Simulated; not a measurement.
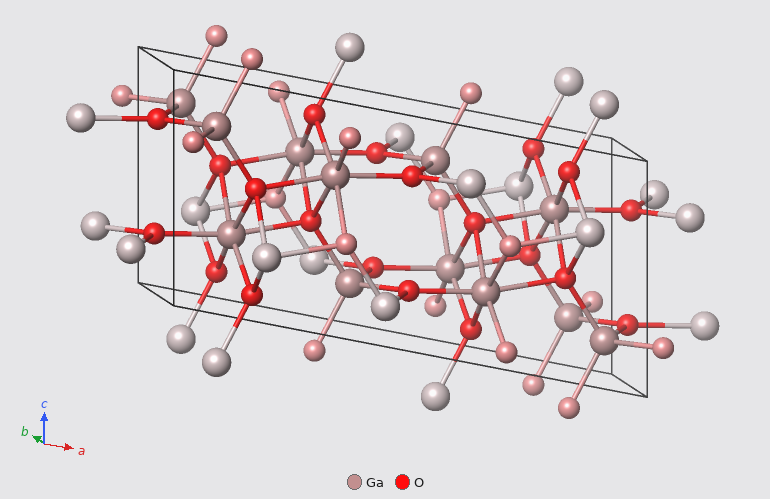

Structure drawing (ball-and-stick), viewed slightly off an axis. The conventional unit cell is outlined; an atom on or near a face, edge or corner is repeated at each equivalent position. Atoms outside the box are added where they are bonded to one inside, in fainter colours.

Size of the cell: a = 12.277 Å, b = 3.047 Å, c = 5.811 Å, α = 90.00°, β = 103.71°, γ = 90.00°.

The bonds drawn are Ga–O up to 2.38 Å (cut-off distances).

The composition is Ga2O3.

What lattice type does the structure have?

Answer. Base-centred monoclinic.

Determine the space group.

Answer. C2/m (No. 12), with Ga on 4i, Ga on 4i, O on 4i, O on 4i and O on 4i.

Is the bonded network molecular, chain-like, layered or three-dimensional?

Answer. The bonds build a three-dimensional framework.

The structure was taken from a structure listed in the Materials Project. The atoms were relaxed in a fixed cell with DFT PBEsol, scalar-relativistic, plane waves, PAW.

The PBEsol relaxation behind this (40 atoms in its input) took 42 s (wall time) on 8 threads of Arm Neoverse V2, with a peak memory of 2 GiB. The host was shared with other jobs. The program was a development build.
